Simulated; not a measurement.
A series of calculations on TeRh

## 1. Relaxation

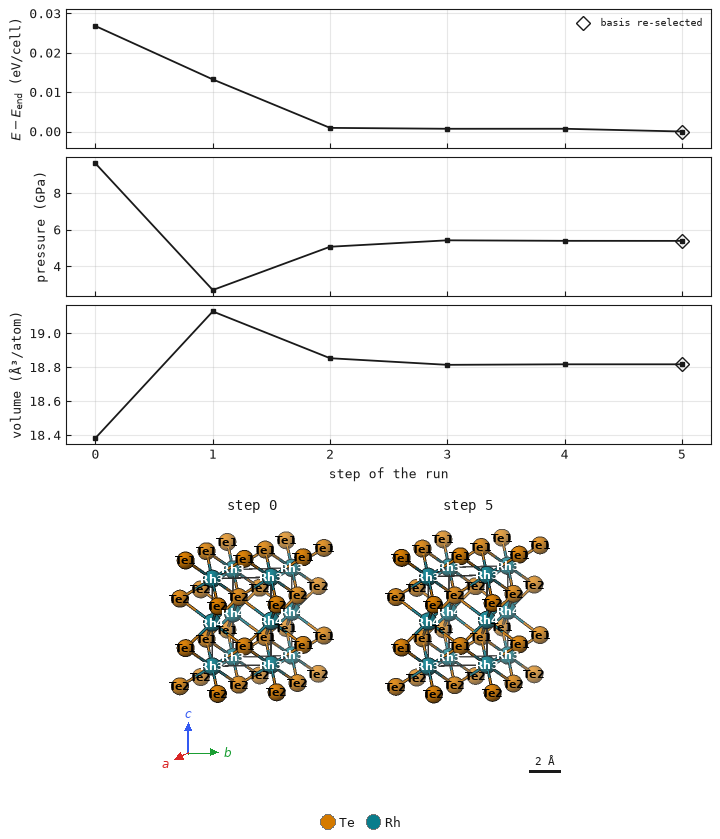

First and last geometry of a relaxation of crystalline TeRh (set up in P6_3/mmc), with the history of the run. The picture is a ball-and-stick view of the cell of the calculation, seen slightly off an axis.

Case: biaxial strain in the a-b plane of -4.0 %; c and atoms relaxed.

These are results of DFT PBEsol, scalar-relativistic, plane waves, PAW, not measurements.

Input file:
```yaml
crystal:
  lattice:
    - [3.8466428481, 0.0, 0.0]
    - [-1.923321424, 3.3312904257, 0.0]
    - [0.0, 0.0, 5.7381530679]
  atoms:
    - { symbol: Te, position: [0.3333333333, 0.6666666667, 0.25] }
    - { symbol: Te, position: [0.6666666667, 0.3333333333, 0.75] }
    - { symbol: Rh, position: [0.0, 0.0, 0.0] }
    - { symbol: Rh, position: [0.0, 0.0, 0.5] }
basis:
  ecutwfc: 420
kpoints:
  mp_grid: { grid: [18, 18, 10] }
hamiltonian:
  xc: pbesol
scf:
  occupations: { method: gaussian, width: 0.1 }
output:
  forces: true
  stress: true
  eigenvalues: true
relax:
  adjacent_minimum: "off"
  f_tol: 0.008
  max_steps: 40
  cell: { stress_tol: 0.015, fix: [a, b, gamma] }
```

Launched with:
```bash
dft run input.yaml --threads 1 --pin off --max-ram 2560MiB --backend cpu --events-out ev --progress --plain --runs-dir out
```

### Read the history and describe the run.

It converged. After 4 accepted moves (5 points after the start) the energy has fallen by 26.8 meV per cell of the calculation. All forces vanish by symmetry, so only the cell relaxes. The pressure goes from 9.61 to 5.39 GPa. The SCF was repeated once at an unchanged geometry on a basis and grid sized afresh for the cell, which shifted the energy by 0.7 meV per cell of the calculation at most. No atom moves by more than 0.005 Å relative to the cell. The volume changes by +2.4 %, with a = b unchanged at 3.847 Å, c 5.738 → 5.874 Å (+2.4 %). Among the contacts that change: Te1–Rh3 2.644 → 2.662 Å. The space group stays P6_3/mmc (No. 194).

## 2. Relaxation

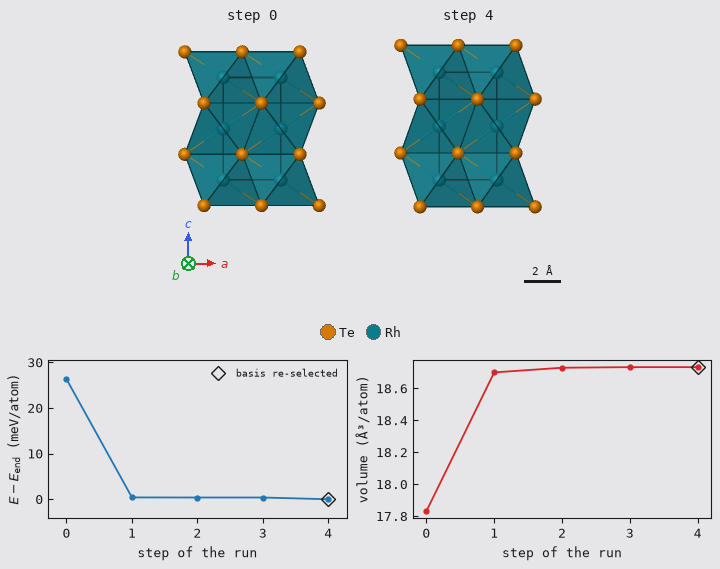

First and last geometry of a relaxation of solid TeRh (set up in P6_3/mmc), with the history of the run. Style: polyhedral. Shown: the cell of the calculation, along the b axis.

Case: biaxial strain in the a-b plane of -6.0 %; c and atoms relaxed.

Method: DFT PBEsol, scalar-relativistic, plane waves, PAW.

Input
```yaml
crystal:
  lattice:
    - [3.7665044554, 0.0, 0.0]
    - [-1.8832522277, 3.2618885419, 0.0]
    - [0.0, 0.0, 5.8053970492]
  atoms:
    - { symbol: Te, position: [0.3333333333, 0.6666666667, 0.25] }
    - { symbol: Te, position: [0.6666666667, 0.3333333333, 0.75] }
    - { symbol: Rh, position: [0.0, 0.0, 0.0] }
    - { symbol: Rh, position: [0.0, 0.0, 0.5] }
basis:
  ecutwfc: 420
kpoints:
  mp_grid: { grid: [18, 18, 10] }
hamiltonian:
  xc: pbesol
scf:
  occupations: { method: gaussian, width: 0.1 }
output:
  forces: true
  stress: true
  eigenvalues: true
relax:
  adjacent_minimum: "off"
  f_tol: 0.008
  max_steps: 40
  cell: { stress_tol: 0.015, fix: [a, b, gamma] }
```

Launched with:
```bash
dft run input.yaml --threads 1 --pin off --max-ram 2560MiB --backend cpu --events-out ev --progress --plain --runs-dir out
```

> Read the history and describe the run.

It converged. Over 3 accepted moves (4 points after the start) the energy falls by 26.3 meV per atom. All forces vanish by symmetry, so only the cell relaxes. The pressure goes from 15.91 to 6.20 GPa. At 1 point the geometry stayed and the basis and grid were re-selected for the new cell (energy shift of 0.4 meV per atom at most each time). No atom moves by more than 0.005 Å relative to the cell. The volume changes by +5.1 %, with a = b unchanged at 3.767 Å, c 5.805 → 6.099 Å (+5.1 %). Near-neighbour distances that change, for instance: Te1–Rh3 2.614 → 2.656 Å. Among the angles between lasting bonds that change: Rh3–Te1–Rh4 67.4° → 70.1°. The space group stays P6_3/mmc (No. 194).

```csv
step,"E − E(0), meV/atom","pressure, GPa","volume, Å³/atom",note
0,0.00,15.91,17.831,
1,-25.94,6.51,18.700,
2,-25.96,6.24,18.730,
3,-25.96,6.20,18.733,
4,-26.34,6.20,18.733,"same geometry, new basis"
```

## 3. A change

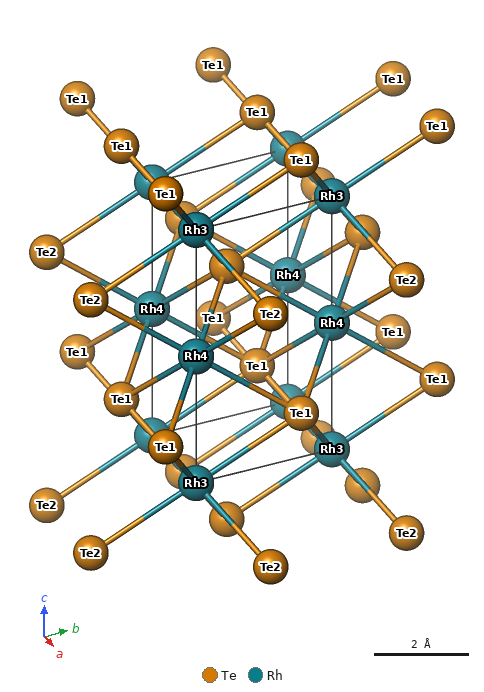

The starting point is crystalline TeRh (set up in P6_3/mmc). A ball-and-stick model of the cell of the calculation, seen slightly off an axis.

All numbers below come from DFT PBEsol, scalar-relativistic, plane waves, PAW. Settings: plane-wave cutoff 420 eV; k-point mesh 18 × 18 × 10; occupations gaussian; smearing width 0.1 eV; no spin polarisation.

The variant: Biaxial strain in the a–b plane, −4.0 %, is applied. The c axis and the atoms are relaxed.

Input

The input is the one shown above.

What does the calculation give for the changed structure?

Answer. The drawn cell changes as follows: a = b 4.007 → 3.847 Å (−4.0 %), c 5.604 → 5.874 Å (+4.8 %); the volume changes by −3.4 %. The atoms keep their places relative to the cell (all moves are under 0.005 Å). Some distances before and after: Rh–Te 2.705 → 2.662 Å. The space group stays P6_3/mmc (No. 194). Energy change: +43.1 meV per atom. The pressure goes from 0.1 to 5.4 GPa. The principal stresses (compression positive) are 0.0 GPa along c and 8.1 GPa across it.

The changed structure in the same view:

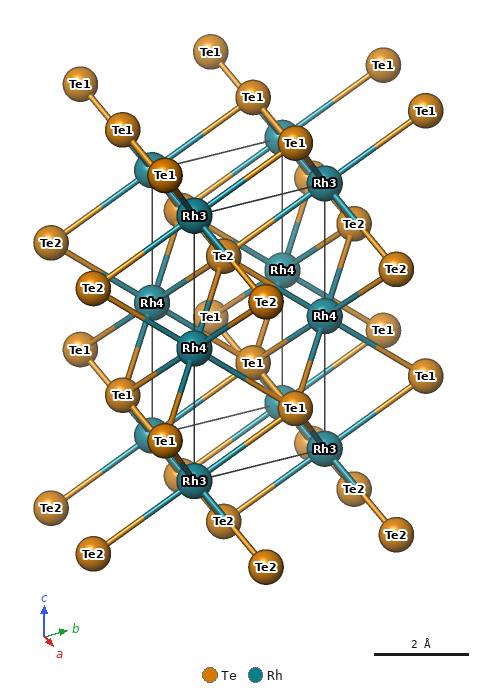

## 4. Series

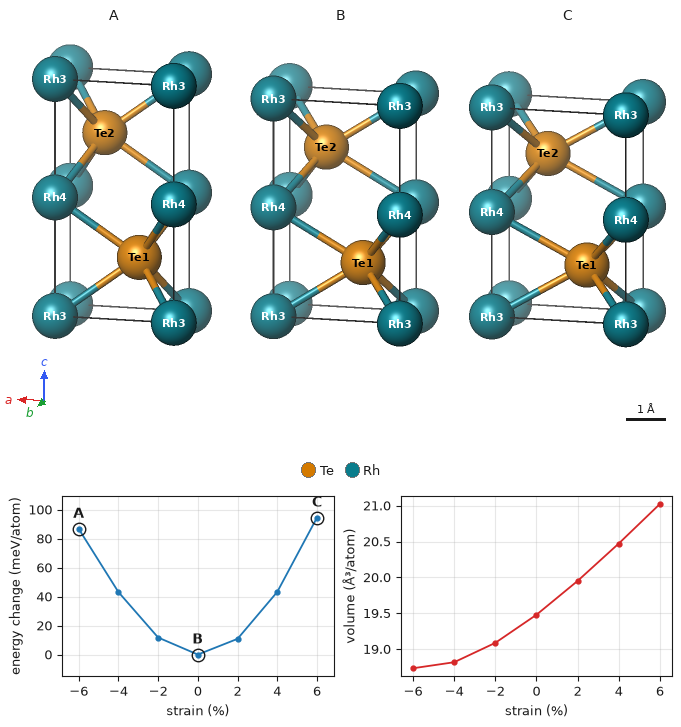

Members of a series of calculations on a crystal of TeRh (set up in P6_3/mmc), marked on the first curve. Style: ball-and-stick. Shown: the cell of the calculation, from a free direction.

Method: DFT PBEsol, scalar-relativistic, plane waves, PAW. (plane-wave cutoff 420 eV; k-point mesh 18 × 18 × 10; occupations gaussian; smearing width 0.1 eV; no spin polarisation)

Question: Which kind of strain is it, and how does the structure respond?

Answer: Biaxial strain in the a–b plane, c and atoms relaxed. A (strain −6.0 %): energy change 86.7 meV/atom, volume 18.73 Å³ per atom. B (strain 0.0 %): energy change 0.0 meV/atom, volume 19.48 Å³ per atom. C (strain 6.0 %): energy change 94.5 meV/atom, volume 21.02 Å³ per atom. The rest compares A with C. The volume changes by +12.2 %, with a = b 3.767 → 4.247 Å (+12.8 %), c 6.099 → 5.383 Å (−11.7 %). Among the bonded contacts that change: Rh–Te 2.656 → 2.797 Å.

Wall-clock times with 4 atoms in the input, where recorded: PBEsol single point, 27 s; PBEsol cell relaxation (6 runs), 2.2 to 2.8 min each. They ran on one thread of Arm Neoverse V2. Each time covers all that its run computed. The hosts were shared, and the program was a development build.
